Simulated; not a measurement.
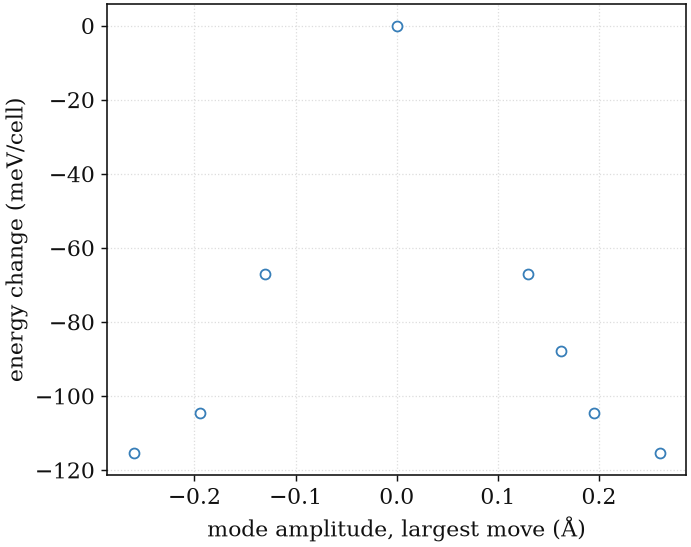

Plotted: energy change against mode amplitude for Ti, space group Im-3m (No. 229).

The given structure:
```xyz
2
Lattice="-1.6410 1.6410 1.6410 1.6410 -1.6410 1.6410 3.2820 3.2820 0.0000" Properties=species:S:1:pos:R:3 pbc="T T T"
Ti    0.0000    0.0000    0.0000
Ti    1.6410    1.6410    1.6410
```

Displacement pattern for amplitude 1 (x, y, z for each atom, in the order of the cell):
```tsv
atom	x	y	z
Ti1	0.71	-0.71	0.00
Ti2	-0.71	0.71	0.00
```

Computed with an electronic-structure code: a normal mode of the cell frozen into a crystal at growing amplitude, by plane-wave density functional theory with PAW datasets, free energies less that of the undisturbed cell; scalar-relativistic. Level: r2SCAN, no spin polarisation.

wave cutoff 500 eV; k mesh 18×18×10; occupations Gaussian; smearing width 0.15 eV; k shift (0, 0, 0) (mesh steps); start as given.

The points at mode amplitude −0.195, −0.065, 0.13 and 0.26 follow from computed ones by symmetry.

The points at mode amplitude −0.0650 Å, 0.0325 Å, 0.0650 Å, 0.0975 Å and 0.2275 Å are left out of the plot. What values does the calculation give there?

```tsv
mode amplitude, largest move (Å)	energy change (meV/cell)
-0.0650	-22.4
0.0325	-6.1
0.0650	-22.4
0.0975	-44.0
0.2275	-114.3
```

Limits of the calculation: reference crystal is not relaxed.

Time and hardware: 9 of the runs behind this (r2SCAN single point; inputs of 2 atoms) took 17 to 23 s of wall time each (median 17 s), on 2 threads of Arm Neoverse V1. Launch command: `dft run input.yaml --threads 2 --pin off --max-ram 5120MiB --backend cpu --events-out ev --progress --plain --runs-dir out`. The hosts were shared, so the times are rough. The program was a development build.
